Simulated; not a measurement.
System: ZrGeSe.

```xyz
6
Lattice="3.6489 0.0000 0.0000 0.0000 3.6489 0.0000 0.0000 0.0000 8.1753" Properties=species:S:1:pos:R:3 pbc="T T T"
Zr    0.0000    1.8245    2.1511
Zr    1.8245    0.0000    6.0242
Ge    0.0000    0.0000    0.0000
Ge    1.8245    1.8245    0.0000
Se    0.0000    1.8245    5.0731
Se    1.8245    0.0000    3.1022
```

Space group P4/nmm; changed on purpose from its base cell (volume × 0.94, shape and atoms relaxed); computed pressure about 8 GPa in this cell.

Level of theory: DFT r2SCAN, scalar-relativistic, plane waves, PAW.

**What will maps of the valence pseudo-density and electron localisation function show?**

Zr–Ge (2.82 Å): the density is about 0.3 e/Å³ at the midpoint; the ELF peaks at about 0.60 in the valence shell of Ge, 1.2 Å from its nucleus, and is about 0.45 at the midpoint.
Zr–Se (2.92 Å): ρ at the midpoint is about 0.25 e/Å³; the ELF is about 0.40 at the midpoint.

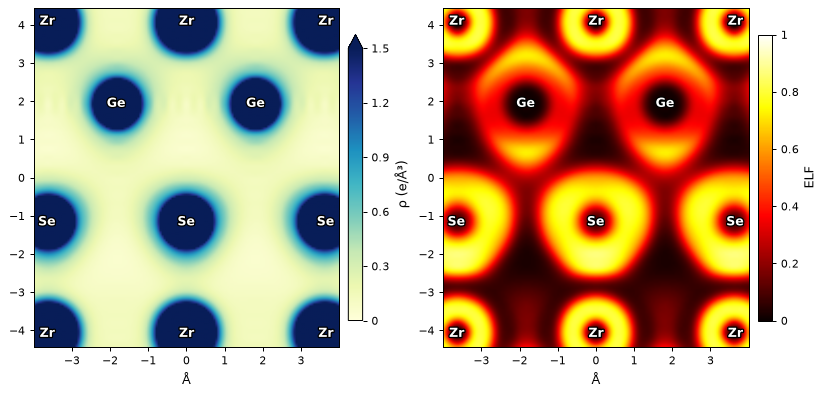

Computed valence pseudo-density and electron localisation function on the (010) plane of the conventional cell, in this order. 

Core electrons are frozen (PAW), and the valence fields are smoothed inside the atomic spheres.

The r2SCAN fixed-volume relaxation behind this (6 atoms in its input) took 94 s of wall time on 2 threads of Arm Neoverse V2, with a peak memory of 0.8 GiB. The command was `dft run input.yaml --threads 2 --pin off --max-ram 5120MiB --backend cpu --events-out ev --progress --plain --runs-dir out`. The host was shared, and the program was a development build.
